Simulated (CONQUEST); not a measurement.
Single-point calculation of TiO₂

TiO₂ (I4₁/amd, 12 atoms in the cell), computed with Kohn-Sham DFT of a periodic cell, PBE, PseudoDojo NC PBE, no spin polarisation (CONQUEST 1.3).

The structure derives from an entry of the Crystallography Open Database.

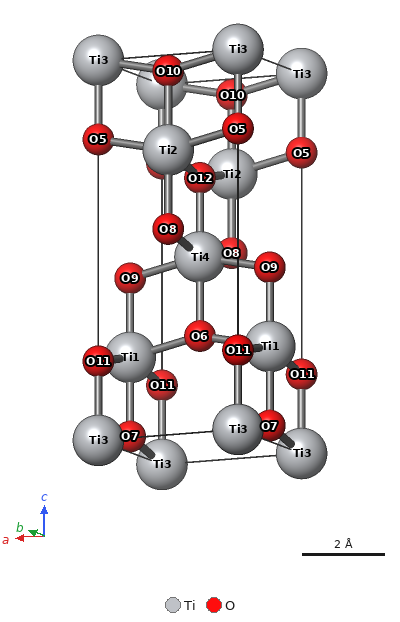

**Figure 1.** The input geometry (ball-and-stick view of the cell of the calculation, seen at an oblique angle; atoms are numbered from 1 in the order of the input).

Input file
```
IO.Title TiO2
IO.Coordinates coords.dat
IO.FractionalAtomicCoords T
IO.Iprint 2
IO.Iprint_init 1
General.NumberOfSpecies 2
General.PseudopotentialType hamann
AtomMove.TypeOfRun static
AtomMove.FullStress T
Grid.GridCutoff 150
DM.SolutionMethod diagon
Diag.MPMesh T
Diag.GammaCentred T
Diag.MPMeshX 5
Diag.MPMeshY 5
Diag.MPMeshZ 2
Diag.kT 0.00183747
minE.SCTolerance 1e-6
SC.MaxIters 100
IO.AtomChargeOutput T
%block ChemicalSpeciesLabel
1 47.880 Ti
2 16.000 O
%endblock
```

Command:
```bash
Conquest
```

The program's output
```
Simulation cell dimensions:     7.1511 a0 x     7.1511 a0 x    17.9800 a0

      Atomic coordinates (a0)
         Atom         X         Y         Z  Species
            1    0.0000    3.5756    4.4950        1
            2    3.5756    0.0000   13.4850        1
            3    0.0000    0.0000    0.0000        1
            4    3.5756    3.5756    8.9900        1
            5    0.0000    0.0000   14.2384        2
            6    3.5756    3.5756    5.2484        2
            7    0.0000    3.5756    0.7534        2
            8    3.5756    0.0000    9.7434        2
            9    0.0000    3.5756    8.2366        2
           10    3.5756    0.0000   17.2266        2
           11    0.0000    0.0000    3.7416        2
           12    3.5756    3.5756   12.7316        2

         Monkhorst-Pack mesh:   5 x   5 x   2 gamma-centred
        This calculation includes non-local pseudopotentials,
         with a maximum core radius of      8.22691935

    Job title: TiO2
    Job to be run: static calculation

    Ground state search:
      Support functions represented with PAO basis
      1:1 PAO to SF mapping
      Non-spin-polarised electrons
      Solving for the K matrix using diagonalisation
      Using Fermi-Dirac smearing

    Integration grid size:     40 x   40 x  100

    Integration grid spacing:  0.179 a0 x 0.179 a0 x 0.180 a0

    Number of species:  2
    --------------------------------------------------------
    |   #  mass (au)  Charge (e)  SF Rad (a0)  NSF  Label  |
    --------------------------------------------------------
    |   1     47.880      12.000        8.451   19  Ti     |
    |   2     16.000       6.000        5.214   13  O      |
    --------------------------------------------------------
          SCF tolerance:                 0.00000100
          SCF iterations:               100

    The functional used will be GGA PBE96

           radial cut-off to be used is taken to be max PAO cut-off radius for this species:    8.226919

           greatest ang. mom. for making density from PAOs:  2

           radial cut-off to be used is taken to be max PAO cut-off radius for this species:    4.914330

           greatest ang. mom. for making density from PAOs:  2
    Minimum blocs/proc is     2500. Maximum blocs/proc is     2500
    set_atom_dens: In set_atomic_density, electrons :      96.000000000000
 matrix_size & matrix_size_padH =          180         180

    Screened ion int: energy:    -286.347752171466 Ha

    new_SC_potl: Starting.  Tolerance:  0.10000E-05

    PulayMixSC: Starting Pulay mixing, A_up =  0.500 A_dn =  0.500
    PulayMixSC: Spin non-polarised calculation.
          Harris-Foulkes Energy            :      -370.919441860038091 Ha
          (TS=0 as O(N) or entropic contribution is negligible)
          DFT Total Energy                 :      -368.840903199455852 Ha
          Total number of electrons        :        95.999999999999474
    PulayMixSC: Pulay iteration     1 residual:              0.71387E-02
          Harris-Foulkes Energy            :      -371.030281243681316 Ha
          GroundState Energy (E-(1/2)TS)   :      -371.032096585088709 Ha
          Free Energy (E-TS)               :      -371.033911926496103 Ha
          DFT Total Energy                 :      -363.423759690342820 Ha
          Total number of electrons        :        96.000021778073730
    PulayMixSC: Pulay iteration     2 residual:              0.13230E-01
          Harris-Foulkes Energy            :      -370.416183744427997 Ha
          (TS=0 as O(N) or entropic contribution is negligible)
          DFT Total Energy                 :      -370.031369723145076 Ha
          Total number of electrons        :        96.000031410534390
    PulayMixSC: Pulay iteration     3 residual:              0.28272E-02
          Harris-Foulkes Energy            :      -370.337064014378370 Ha
          (TS=0 as O(N) or entropic contribution is negligible)
          DFT Total Energy                 :      -370.243778458498241 Ha
          Total number of electrons        :        96.000041340839445
    PulayMixSC: Pulay iteration     4 residual:              0.14412E-02
          Harris-Foulkes Energy            :      -370.313821104900171 Ha
          (TS=0 as O(N) or entropic contribution is negligible)
          DFT Total Energy                 :      -370.311193273009167 Ha
          Total number of electrons        :        96.000057288828614
    PulayMixSC: Pulay iteration     5 residual:              0.29888E-03
          Harris-Foulkes Energy            :      -370.313332170834542 Ha
          (TS=0 as O(N) or entropic contribution is negligible)
          DFT Total Energy                 :      -370.312995441492490 Ha
          Total number of electrons        :        96.000063180193749
    PulayMixSC: Pulay iteration     6 residual:              0.83744E-04
          Harris-Foulkes Energy            :      -370.313261458223792 Ha
          (TS=0 as O(N) or entropic contribution is negligible)
          DFT Total Energy                 :      -370.313223803348137 Ha
          Total number of electrons        :        96.000062738371668
    PulayMixSC: Pulay iteration     7 residual:              0.28050E-04
          Harris-Foulkes Energy            :      -370.313252806336209 Ha
          (TS=0 as O(N) or entropic contribution is negligible)
          DFT Total Energy                 :      -370.313252783338214 Ha
          Total number of electrons        :        96.000062627214618
    PulayMixSC: Pulay iteration     8 residual:              0.14372E-05
          Harris-Foulkes Energy            :      -370.313252813694589 Ha
          (TS=0 as O(N) or entropic contribution is negligible)
          DFT Total Energy                 :      -370.313252813896383 Ha
          Total number of electrons        :        96.000062644803961
    PulayMixSC: Pulay iteration     9 residual:              0.35147E-06
    PulayMixSC: Reached SCF tolerance of  0.35147E-06 after      9 iterations
      | Number of electrons      =        96.000063
      |* band energy as 2Tr[K.H] =       -91.050048090378169 Ha
      |  screened ion-ion energy =      -286.347752171465686 Ha
      |  Ha correction           =        -0.918587074445293 Ha
      |  XC correction           =         8.003141353749212 Ha
      |* Harris-Foulkes energy   =      -370.313252813694589 Ha
      |* DFT total energy        =      -370.313252813896383 Ha
      |  estimated accuracy      =         0.000000000201794 Ha

    force: Forces on atoms (Ha/a0)
    force:  Atom   X              Y              Z
    force:     1  -0.0000000000  -0.0000000000   0.0000000000
    force:     2   0.0000000000   0.0000000000  -0.0000000000
    force:     3   0.0000000000  -0.0000000000  -0.0000000000
    force:     4   0.0000000000   0.0000000000   0.0000000000
    force:     5   0.0000000000  -0.0000000000  -0.0006634776
    force:     6   0.0000000000   0.0000000000  -0.0006634776
    force:     7  -0.0000000000   0.0000000000  -0.0006634776
    force:     8   0.0000000000   0.0000000000  -0.0006634776
    force:     9  -0.0000000000   0.0000000000   0.0006634776
    force:    10   0.0000000000   0.0000000000   0.0006634776
    force:    11   0.0000000000  -0.0000000000   0.0006634776
    force:    12   0.0000000000   0.0000000000   0.0006634776

    force: Maximum force :        0.00066348(Ha/a0) on atom         7 in z direction
    force: Force Residual:        0.00054173 Ha/a0
    force: Total stress:         -7.06272046     0.00000000     0.00000000 GPa
                             0.00000000    -7.06272046     0.00000000
                             0.00000000    -0.00000000    -7.43050965
    force: Average pressure:      7.18531686 GPa

    force: Finished force
    get_E_and_F: Change in energy during last step of electronic optimisation: -0.73584E-08

    BIBLIOGRAPHY: Please consider citing the following references in the conquest.bib file

    CONQUEST:         Bowler2002pt, Miyazaki2004, Nakata2020
    Basis:            Bowler2019
    DM:               Bowler:2006xr
    Pseudopotentials: Hamann2013, Bowler2019
    XC functional:    Perdew1996
```

File coords.dat
```
    7.1511016008     0.0000000000     0.0000000000
    0.0000000000     7.1511016008     0.0000000000
    0.0000000000     0.0000000000    17.9799881854
12
  0.0000000000   0.5000000000   0.2500000000 1 T T T
  0.5000000000   0.0000000000   0.7500000000 1 T T T
  0.0000000000   0.0000000000   0.0000000000 1 T T T
  0.5000000000   0.5000000000   0.5000000000 1 T T T
  0.0000000000   0.0000000000   0.7919000000 2 T T T
  0.5000000000   0.5000000000   0.2919000000 2 T T T
  0.0000000000   0.5000000000   0.0419000000 2 T T T
  0.5000000000   0.0000000000   0.5419000000 2 T T T
  0.0000000000   0.5000000000   0.4581000000 2 T T T
  0.5000000000   0.0000000000   0.9581000000 2 T T T
  0.0000000000   0.0000000000   0.2081000000 2 T T T
  0.5000000000   0.5000000000   0.7081000000 2 T T T
```

Key numbers

```json
{"quantity": "outcome", "value": "converged"}
{"quantity": "space group (tolerance 0.01 Å)", "value": "I4₁/amd (141)"}
{"quantity": "electrons treated", "value": "96"}
{"quantity": "free energy", "value": "−10076.7370 eV"}
{"quantity": "Fermi energy", "value": "−8.240 eV"}
{"quantity": "gap on the k-point mesh", "value": "1.99 eV"}
{"quantity": "pressure", "value": "7.19 GPa"}
{"quantity": "largest force (length of the vector)", "value": "0.034 eV/Å"}
{"quantity": "hardware", "value": "1 thread of AMD EPYC (Zen 5), 16 GiB of memory available, shared host"}
{"quantity": "wall time", "value": "90 s"}
{"quantity": "peak memory", "value": "1.8 GiB"}
```

Remarks

The cell is under a pressure of 7.2 GPa at this level, so it is not at its equilibrium volume.
